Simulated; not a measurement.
Single-point calculation of Ti₂Co

System: Ti₂Co (Fd-3m, 6 atoms in the cell).
Method: DFT PBEsol, scalar-relativistic, plane waves, PAW, spin-polarised.

The structure derives from an entry of the Crystallography Open Database. Figures and captions count atoms from 1; the log counts them from 0 in places.

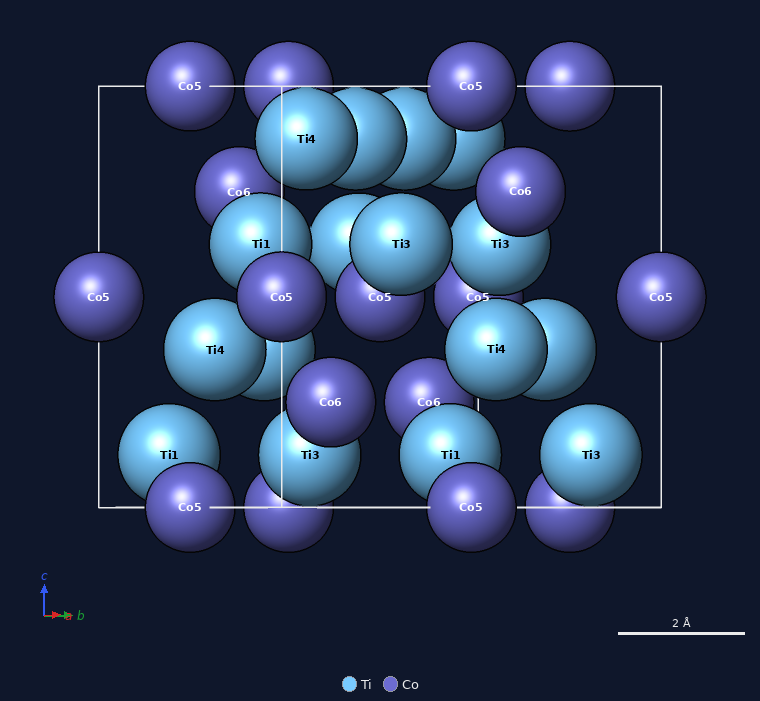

The structure as given in the input (spheres-only view of the cell 4 times as large as that of the calculation, set on its symmetry axes, seen at an oblique angle; atoms are numbered from 1 in the order of the input).

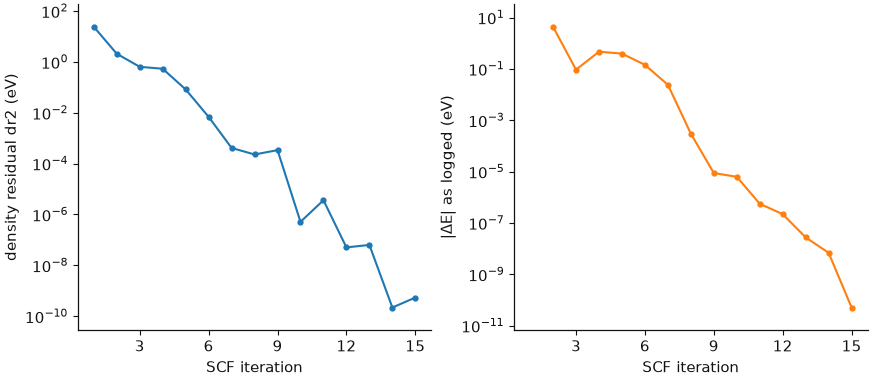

Convergence of the self-consistent field: density residual dr2 and size of the energy change against the SCF iteration. The residual falls unevenly and jumps up by a factor of two or more 2 times on the way down.

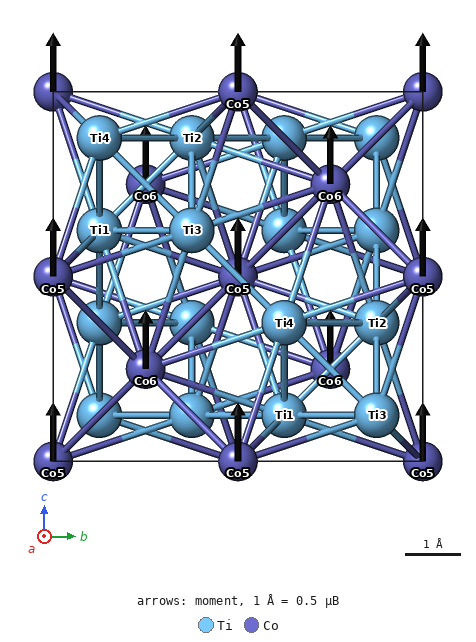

Magnetic moments of the sites as black arrows (ball-and-stick view of the cell 4 times as large as that of the calculation, set on its symmetry axes, along the a axis; atoms are numbered from 1 in the order of the input); small moments hardly show. The run is collinear, so the axis drawn is arbitrary. Site moments: Co5, Co6 (0.54 μB). They are counted near the atoms and needn't add up to the moment of the cell.

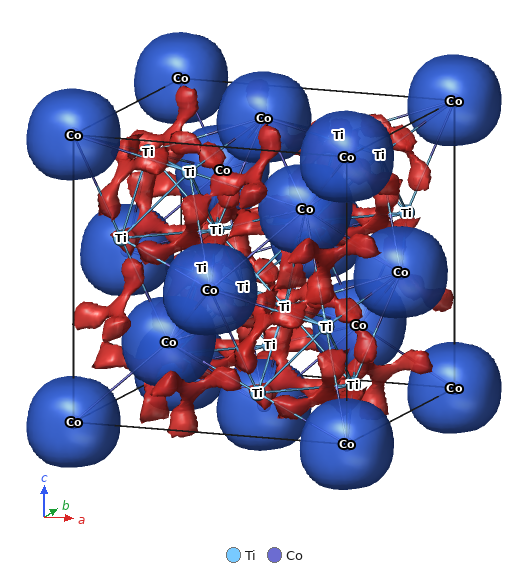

Isosurfaces of the spin density (up minus down) at +0.005 (blue) and −0.005 e/Å³ (red), seen slightly off an axis. Sticks mark near contacts. The outline is the cell set on symmetry axes. The cell of the calculation (6 atoms) carries 1.1 μB net. In a PAW calculation such maps are meaningful between the atoms, not at the nuclei.

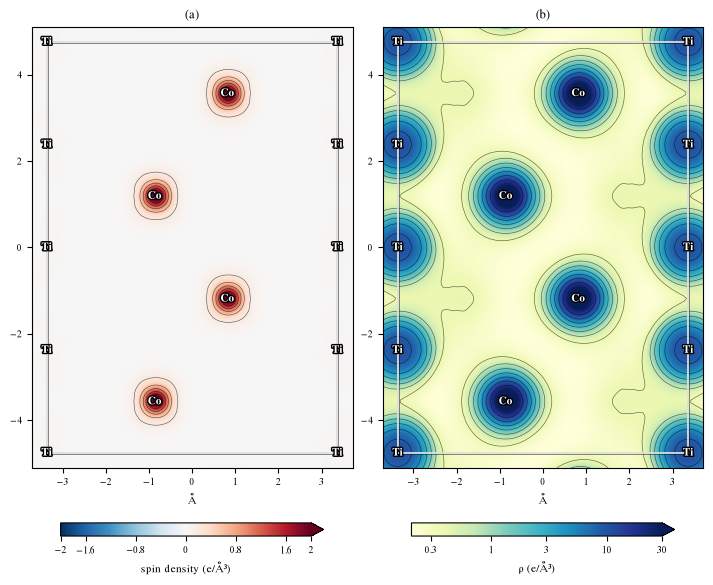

(a) spin density (up minus down); (b) valence charge density (pseudo) on the (101) plane of the conventional cell. Atoms in the plane: Ti and Co. Ti–Ti (2.38 Å): the density is about 0.39 e/Å³ at the midpoint. Ti–Co (2.79 Å): ρ is about 0.25 e/Å³ halfway. Co–Co (2.91 Å): ρ is about 0.21 e/Å³ halfway. Away from the nuclei the density in this plane falls to 0.2 e/Å³ at its lowest. The cell of the calculation (6 atoms) carries 1.1 μB net.

The input and output of the run follow.

### Input file
```yaml
crystal:
  lattice:
    - [0.0, 3.365, 3.365]
    - [3.365, 0.0, 3.365]
    - [3.365, 3.365, 0.0]
  atoms:
    - { symbol: Ti, position: [0.125, 0.125, 0.125] }
    - { symbol: Ti, position: [0.625, 0.125, 0.125] }
    - { symbol: Ti, position: [0.125, 0.125, 0.625] }
    - { symbol: Ti, position: [0.125, 0.625, 0.125] }
    - { symbol: Co, position: [0.5, 0.5, 0.5], spin: 0.65 }
    - { symbol: Co, position: [0.75, 0.75, 0.75], spin: 0.65 }
basis:
  ecutwfc: 420
kpoints:
  mp_grid: { grid: [10, 10, 10] }
hamiltonian:
  xc: pbesol
scf:
  occupations: { method: gaussian, width: 0.1 }
output:
  forces: true
  stress: true
  eigenvalues: true
  populations: true
  write_density: true
  write_potential: true
  elf: true
  volumetric_format: npy
magnetization:
  spin_polarized: true
```

Run as:
```bash
dft run input.yaml --threads 1 --pin off --max-ram 2560MiB --backend cpu --events-out ev --progress --plain --runs-dir out
```

### Log
```
Engine: dft, x86_64-unknown-linux-gnu
Pseudopotentials: kind: paw
Pseudopotential: Ti, paw, valence charge 12, recommended cutoff 420 eV (normal), Ti.paw
Pseudopotential: Co, paw, valence charge 17, recommended cutoff 420 eV (normal), Co.paw
Functional definition: PBEsol
  exchange = pbesol_x
  correlation = pbesol_c
Crystal: 6 atoms, lattice volume = 76.205 Å³
Basis set: ecut = 420 eV, 1459 PW (Γ), exchange–correlation on 64×64×64 points (8 copies of the dense FFT grid, shifted against one another)
Bands: 50, of which v1, the nominal top of the filled ones, is band 41 counted from 1 (40 counted from 0)
Symmetry: 48 space group operations
Space group: Fd-3m (ITA 227), of the structure as read, at distance tolerance 4.2e-5 Å
Magnetic group: BNS 227.128 (UNI 1630), of the structure as read, at distance tolerance 4.2e-5 Å
k-points: 47 of 1000
Non-local potential: Ti, projectors of the file, l = 0: 3, l = 1: 2, l = 2: 3, l = 3: 1
Non-local potential: Co, projectors of the file, l = 0: 3, l = 1: 2, l = 2: 3, l = 3: 1
PAW form: soft (Blöchl's): semilocal exchange-correlation on the pseudo side does not see the compensation charge
PAW frozen core: Ti, regenerated for the run's functional, and the local potential with it (the file was generated under x = pbe(κ = 0.804, μ = 0.2195149727645171), c = pbe(β = 0.06672455060314922))
PAW frozen core: Co, regenerated for the run's functional, and the local potential with it (the file was generated under x = pbe(κ = 0.804, μ = 0.2195149727645171), c = pbe(β = 0.06672455060314922))
PAW one-centre angular grid: Ti, 590 points (default); XC on 64 Gauss nodes
PAW one-centre angular grid: Co, 590 points (default); XC on 64 Gauss nodes
Initial density: superposition of atomic densities (chi_scale 0.1, normalization cell)
Starting moments: Σ|m| = 1.3 μB on 2 of 6 sites
Initial wavefunctions: pseudopotential atomic-orbital guess
Functional: x = pbesol(κ = 0.804, μ = 0.12345679012345678), c = pbesol(β = 0.046)
SCF iter   1: F=—  HF=-20082.033189 eV  |F-HF|=—  |Δ(HF+E_count)|=         —  Δρ=1.53e-1 (↑3.39e-2 ↓1.53e-1)  dr2=2.39e1  dr2_m=3.04e0  M=2.744 μB ∫|m|=3.160 μB  β_m=0.30  ethr=3.10e-3  ⟨swp⟩=4.7  Hψ=15370  notcnv=0  defer=1
Mixer restart at iter 1: flushing history
preconditioner: auto → Kerker (q_TF=auto, 2.762 Å⁻¹)  [metal: Δε(μ)=0.004 eV  Ē_g=3.618 eV  σ=0.100 eV  W_gap=0.02  n_scr=26 (ndim 8)  ℏωp=24.8 eV  f_vac=0.000  D(μ)=5.12/eV (n_scr^D=58)]
spin=Collinear: Kerker preconditioning applied to the charge; magnetization (m = ρ↑ − ρ↓) channel mixes plain (no charge-response kernel on spin).
SCF iter   2: F=—  HF=-20077.671331 eV  |F-HF|=—  |Δ(HF+E_count)|=    4.36e0  Δρ=5.36e-2 (↑5.36e-2 ↓4.89e-2)  dr2=2.08e0  dr2_m=1.51e0  M=2.487 μB ∫|m|=3.126 μB  β_m=0.35  ethr=3.10e-3  ⟨swp⟩=3.0  Hψ=10476  notcnv=0  defer=203
SCF iter   3: F=—  HF=-20077.578109 eV  |F-HF|=—  |Δ(HF+E_count)|=   9.32e-2  Δρ=2.35e-2 (↑2.35e-2 ↓1.63e-2)  dr2=6.39e-1  dr2_m=1.48e-1  M=2.143 μB ∫|m|=2.827 μB  β_m=0.45  ethr=2.54e-3  ⟨swp⟩=2.6  Hψ=7245  notcnv=0  defer=201
SCF iter   4: F=—  HF=-20078.045126 eV  |F-HF|=—  |Δ(HF+E_count)|=   4.67e-1  Δρ=3.13e-2 (↑7.78e-3 ↓3.13e-2)  dr2=5.35e-1  dr2_m=2.07e-1  M=1.590 μB ∫|m|=2.264 μB  β_m=0.36  ethr=7.79e-4  ⟨swp⟩=2.1  Hψ=6853  notcnv=0  defer=201
SCF iter   5: F=—  HF=-20078.439187 eV  |F-HF|=—  |Δ(HF+E_count)|=   3.94e-1  Δρ=8.07e-3 (↑8.07e-3 ↓4.80e-3)  dr2=8.24e-2  dr2_m=1.08e-2  M=1.536 μB ∫|m|=2.071 μB  β_m=0.57  ethr=6.52e-4  ⟨swp⟩=2.1  Hψ=6943  notcnv=0  defer=201
SCF iter   6: F=—  HF=-20078.582869 eV  |F-HF|=—  |Δ(HF+E_count)|=   1.44e-1  Δρ=3.65e-3 (↑2.89e-3 ↓3.65e-3)  dr2=6.87e-3  dr2_m=5.77e-3  M=1.251 μB ∫|m|=1.651 μB  β_m=0.79  ethr=1.01e-4  ⟨swp⟩=2.0  Hψ=7612  notcnv=0  defer=211
SCF iter   7: F=—  HF=-20078.606851 eV  |F-HF|=—  |Δ(HF+E_count)|=   2.40e-2  Δρ=1.28e-3 (↑1.28e-3 ↓6.80e-4)  dr2=4.13e-4  dr2_m=6.02e-4  M=1.157 μB ∫|m|=1.477 μB  β_m=0.89  ethr=8.38e-6  ⟨swp⟩=2.1  Hψ=8960  notcnv=0  defer=211
SCF iter   8: F=—  HF=-20078.607152 eV  |F-HF|=—  |Δ(HF+E_count)|=   3.00e-4  Δρ=8.12e-4 (↑8.12e-4 ↓2.62e-4)  dr2=2.28e-4  dr2_m=1.90e-4  M=1.139 μB ∫|m|=1.432 μB  β_m=0.95  ethr=5.03e-7  ⟨swp⟩=2.0  Hψ=6181  notcnv=0  defer=211
SCF iter   9: F=—  HF=-20078.607143 eV  |F-HF|=—  |Δ(HF+E_count)|=   8.80e-6  Δρ=3.43e-4 (↑3.10e-4 ↓3.43e-4)  dr2=3.38e-4  dr2_m=4.24e-6  M=1.139 μB ∫|m|=1.419 μB  β_m=0.89  ethr=2.78e-7  ⟨swp⟩=2.0  Hψ=6285  notcnv=0  defer=211
SCF iter  10: F=—  HF=-20078.607149 eV  |F-HF|=—  |Δ(HF+E_count)|=   6.27e-6  Δρ=6.06e-5 (↑6.06e-5 ↓5.00e-5)  dr2=5.11e-7  dr2_m=1.95e-6  M=1.138 μB ∫|m|=1.413 μB  β_m=0.95  ethr=2.78e-7  ⟨swp⟩=2.0  Hψ=6165  notcnv=0  defer=211
SCF iter  11: F=—  HF=-20078.607150 eV  |F-HF|=—  |Δ(HF+E_count)|=   5.60e-7  Δρ=6.45e-5 (↑1.79e-5 ↓6.45e-5)  dr2=3.63e-6  dr2_m=4.87e-7  M=1.139 μB ∫|m|=1.413 μB  β_m=0.95  ethr=6.23e-10  ⟨swp⟩=2.0  Hψ=8638  notcnv=0  defer=211
SCF iter  12: F=—  HF=-20078.607150 eV  |F-HF|=—  |Δ(HF+E_count)|=   2.20e-7  Δρ=1.80e-5 (↑1.80e-5 ↓9.40e-6)  dr2=5.07e-8  dr2_m=1.20e-7  M=1.139 μB ∫|m|=1.413 μB  β_m=0.97  ethr=6.23e-10  ⟨swp⟩=2.0  Hψ=8639  notcnv=0  defer=211
SCF iter  13: F=—  HF=-20078.607150 eV  |F-HF|=—  |Δ(HF+E_count)|=   2.75e-8  Δρ=6.99e-6 (↑2.23e-6 ↓6.99e-6)  dr2=6.33e-8  dr2_m=5.32e-9  M=1.139 μB ∫|m|=1.413 μB  β_m=0.97  ethr=6.18e-11  ⟨swp⟩=2.0  Hψ=7505  notcnv=0  defer=211
SCF iter  14: F=—  HF=-20078.607150 eV  |F-HF|=—  |Δ(HF+E_count)|=   6.88e-9  Δρ=6.31e-7 (↑6.31e-7 ↓2.75e-7)  dr2=2.19e-10  dr2_m=7.69e-11  M=1.140 μB ∫|m|=1.413 μB  β_m=0.99  ethr=6.18e-11  ⟨swp⟩=2.0  Hψ=6117  notcnv=0  defer=211
SCF iter  15: F=-20078.607150 eV  HF=-20078.607150 eV  |F-HF|=4.51e-10  |Δ(HF+E_count)|=  5.09e-11  Δρ=7.26e-7 (↑1.88e-7 ↓7.26e-7)  dr2=5.41e-10  dr2_m=1.06e-10  M=1.140 μB ∫|m|=1.413 μB  ethr=1.00e-12  ⟨swp⟩=10.0  Hψ=23687  notcnv=0
SCF 1 converged in 15 iterations: F = -20078.607150 eV  dr2 = 5.41e-10
  greatest PAW one-centre occupation: 1.000 electrons in one spin orbital (limit 2), on the Co atom at site 5 (counted from 0), in its partial waves of l = 0
SCF converged after 15 iterations
Magnetization: 1.1395 μB (41.5698 up, 40.4302 down)
Absolute magnetization: 1.4299 μB (∫|ρ↑−ρ↓|, with the PAW one-centre terms)
Spin contamination: 0.0645 ħ² per cell (⟨S²⟩ above its minimum at these occupations)
Per-site moments (μB) at R_I (Å): [(0.0330688517299032, 0.981508406460752), (0.03306885172990315, 0.981508406460752), (0.03306885172990306, 0.981508406460752), (0.03306885172990332, 0.981508406460752), (0.5386285863664784, 1.1509206245156731), (0.5386285863664789, 1.1509206245156731)]
Free energy (F): -20078.607150 eV
Harris-Foulkes:  -20078.607150 eV  (|F-HF|=4.51e-10)
Internal energy: -20078.562755 eV  (E = F + TS)
E sigma→0 (E₀):  -20078.584952 eV
Entropy (-TS):   -0.044395 eV (-7.399 meV/atom)
Fermi energy:    17.064326 eV
--- Per-component energies (eV) ---
  E_band       = -937.629999
  E_kinetic    = 2032.336269
  E_local      = -8945.189111  (includes V_loc(G=0)·N_el)
  E_nonlocal   = 952.905935
  E_hartree    = 3797.519253
  E_xc         = -711.517289
  E_vxc        = -907.424441  (∫ρ·V_xc dr)
  E_paw        = -7060.746157  (= ΣΔE_a)
  E_vpaw       = -1665.299035  (= ΣTr[D̂ρ^β])
  E_aug_tail   = 0.000560  (compensation charges beyond the density's cutoff)
  E_ewald      = -10144.806592
  E_core_change = 0.934376  (= ΣΔE_core)
  E_smearing   = -0.044395  (= −TS)
  E_closure    = 0.000000  (closes the sum)
  Σ components = -20078.607150   (vs F -20078.607150, Δ=0.00e0)
--- Forces (eV/Å), atoms counted from 1 ---
  atom   1  Ti     0.00000000    -0.00000000     0.00000000
  atom   2  Ti     0.00000000    -0.00000000    -0.00000000
  atom   3  Ti     0.00000000    -0.00000000    -0.00000000
  atom   4  Ti     0.00000000    -0.00000000     0.00000000
  atom   5  Co    -0.00000000    -0.00000000     0.00000000
  atom   6  Co     0.00000000    -0.00000000     0.00000000
  max |Σ_I F_I| component: 4.63e-18 eV/Å
--- Stress (GPa, compression-positive) ---
       15.991298      -0.000000      -0.000000
       -0.000000      15.991298      -0.000000
        0.000000       0.000000      15.991298
  P = ⅓ Tr σ = 15.9913 GPa (159.913 kbar)
--- Band table (eV; the first three rows and the last of 94) ---
  k-point 0 ↑: bands = ["-77.4452", "-77.4412", "-40.8433", "-40.8433", "-40.8433", "-40.8275", "-40.8275", "-40.8275", "-38.9651", "-38.2360", "-38.2360", "-38.2360", "-17.1745", "-15.7138", "-15.7138", "-15.7138", "-15.2401", "-15.2401", "-14.1548", "-14.1548", "-14.1548", "-13.9217", "-13.9217", "-13.9217", "10.5113", "12.6897", "14.3688", "14.3688", "14.3688", "14.7285", "14.7285", "14.7285", "15.3428", "15.3428", "15.7691", "15.7691", "15.7691", "15.8645", "15.8645", "16.9640", "16.9640", "16.9640", "16.9922", "16.9922", "21.0819", "21.0819", "21.0819", "21.3568", "21.3568", "21.3568"]
  k-point 1 ↑: bands = ["-77.4451", "-77.4413", "-40.8434", "-40.8434", "-40.8432", "-40.8277", "-40.8273", "-40.8273", "-38.9524", "-38.2502", "-38.2361", "-38.2361", "-17.1289", "-15.7033", "-15.6924", "-15.6924", "-15.2304", "-15.2304", "-14.1821", "-14.1821", "-14.1547", "-13.9918", "-13.9307", "-13.9307", "10.6306", "12.7983", "14.4007", "14.4007", "14.4088", "14.5647", "14.7753", "14.7753", "15.3701", "15.3701", "15.7826", "15.7826", "15.8116", "15.8928", "15.8928", "16.9489", "16.9604", "16.9604", "17.0337", "17.0337", "20.7472", "20.8602", "20.8602", "21.0642", "21.1136", "21.1136"]
  k-point 2 ↑: bands = ["-77.4449", "-77.4415", "-40.8438", "-40.8438", "-40.8432", "-40.8283", "-40.8270", "-40.8270", "-38.9165", "-38.2902", "-38.2364", "-38.2364", "-17.0034", "-15.6664", "-15.6368", "-15.6368", "-15.1956", "-15.1956", "-14.2696", "-14.2696", "-14.1909", "-14.1545", "-13.9476", "-13.9476", "10.9783", "13.0855", "14.2194", "14.4785", "14.4785", "14.5195", "14.9084", "14.9084", "15.4102", "15.4102", "15.8315", "15.8529", "15.8529", "15.9686", "15.9686", "16.9048", "16.9102", "16.9102", "17.2256", "17.2256", "19.8215", "20.1651", "20.1651", "20.7154", "20.9445", "20.9445"]
  k-point 46 ↓: bands = ["-76.8175", "-76.8175", "-40.2358", "-40.2358", "-40.2240", "-40.2240", "-40.2127", "-40.2127", "-38.5766", "-38.5766", "-38.2049", "-38.2049", "-15.9530", "-15.9530", "-15.2658", "-15.2658", "-14.8941", "-14.8941", "-14.8478", "-14.8478", "-14.4150", "-14.4150", "-14.1071", "-14.1071", "13.5212", "13.5212", "14.5488", "14.5488", "15.3799", "15.3799", "15.5098", "15.5098", "15.9477", "15.9477", "16.0378", "16.0378", "16.4142", "16.4142", "16.8696", "16.8696", "16.9618", "16.9618", "17.9976", "17.9976", "18.4779", "18.4779", "18.9801", "18.9801", "19.7278", "19.7278"]
--- Löwdin populations: 6 sites ---
  site symbol       q [e]    m [muB]
     0     Ti     11.9699     0.0230
     1     Ti     11.9699     0.0230
     2     Ti     11.9699     0.0230
     3     Ti     11.9699     0.0230
     4     Co     16.6783     0.5420
     5     Co     16.6783     0.5420
  spilling = 0.009313 (of n_electrons = 82.000000)
```

### File populations.tsv
```
# site	symbol	l	j	q_up	q_dn
# orbitals = lowdin
# n_electrons = 82.000000
# spilling = 0.009313
0	Ti	0_3S	-	0.929384	0.928522
0	Ti	0_4S	-	0.422302	0.430721
0	Ti	1_3P	-	2.975105	2.975379
0	Ti	2_3D	-	1.669668	1.638849
1	Ti	0_3S	-	0.929384	0.928522
1	Ti	0_4S	-	0.422302	0.430721
1	Ti	1_3P	-	2.975105	2.975379
1	Ti	2_3D	-	1.669668	1.638849
2	Ti	0_3S	-	0.929384	0.928522
2	Ti	0_4S	-	0.422302	0.430721
2	Ti	1_3P	-	2.975105	2.975379
2	Ti	2_3D	-	1.669668	1.638849
3	Ti	0_3S	-	0.929384	0.928522
3	Ti	0_4S	-	0.422302	0.430721
3	Ti	1_3P	-	2.975105	2.975379
3	Ti	2_3D	-	1.669668	1.638849
4	Co	0_3S	-	0.992219	0.992353
4	Co	0_4S	-	0.415636	0.412566
4	Co	1_3P	-	2.998154	2.998244
4	Co	2_3D	-	4.204176	3.664975
5	Co	0_3S	-	0.992219	0.992353
5	Co	0_4S	-	0.415636	0.412566
5	Co	1_3P	-	2.998154	2.998244
5	Co	2_3D	-	4.204176	3.664975
```

### Summary

```csv
quantity,value
outcome,converged
space group (tolerance 0.01 Å),Fd-3m (227)
electrons treated,82
free energy,−20078.6071 eV
Fermi energy,17.064 eV
gap on the k-point mesh,none (metallic)
net moment of the cell,1.14 μB
integrated absolute moment,1.43 μB
pressure,15.99 GPa
largest force (length of the vector),under 0.001 eV/Å
hardware,"1 thread of Intel Xeon @ 2.50GHz (Skylake/Cascade Lake), 192 GiB of memory available, shared host"
wall time,63 s
peak memory,0.64 GiB
```

The cell is under a pressure of 16.0 GPa at this level, so it is not at its volume of zero pressure.
